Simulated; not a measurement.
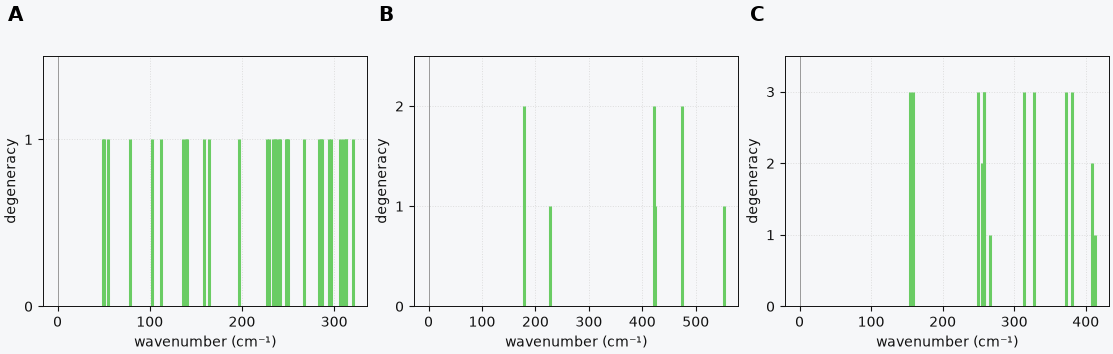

Each panel shows the zone-centre optical phonon frequencies (the three acoustic modes are left out) for one of these solids: CoSi₈Ni₃, Pm-3m (No. 221), 13.2 Å³/atom; Hf₃ZrS₈, P2/m (No. 10), 26.5 Å³/atom; HfZrC₂, P4/mmm (No. 123), 12.8 Å³/atom.

Computed with an electronic-structure code: harmonic phonon frequencies at the zone centre with atoms at rest in the given cell, without the long-range term of polar modes, the three translations left out, imaginary frequencies are negative; plane waves with PAW datasets, Γ-centred k mesh. Level: PBE, no spin polarisation.

Which panel belongs to which solid?

Answer. A is Hf₃ZrS₈ (modes from 49.7 to 320.1 cm⁻¹); B is HfZrC₂ (modes from 179.2 to 552.3 cm⁻¹); C is CoSi₈Ni₃ (modes from 155.0 to 412.5 cm⁻¹).

For CoSi₈Ni₃, limits of the calculation: metal sensitive to the k mesh; no spin polarisation, a magnetic state may lie lower.

For Hf₃ZrS₈, limits of the calculation: response not fully shown to be converged on the k mesh.

For HfZrC₂, limits of the calculation: metal sensitive to the k mesh.

Timing: 3 timed runs behind this (PBE phonon) took 13 to 20 min of wall time each, on 1 to 4 threads of Arm Neoverse V1. Launch command of the longest: `dft run input.yaml --threads 4 --pin off --max-ram 8192MiB --backend cpu --events-out ev --progress --plain --runs-dir out`. The hosts were shared with other jobs. The program was a development build.
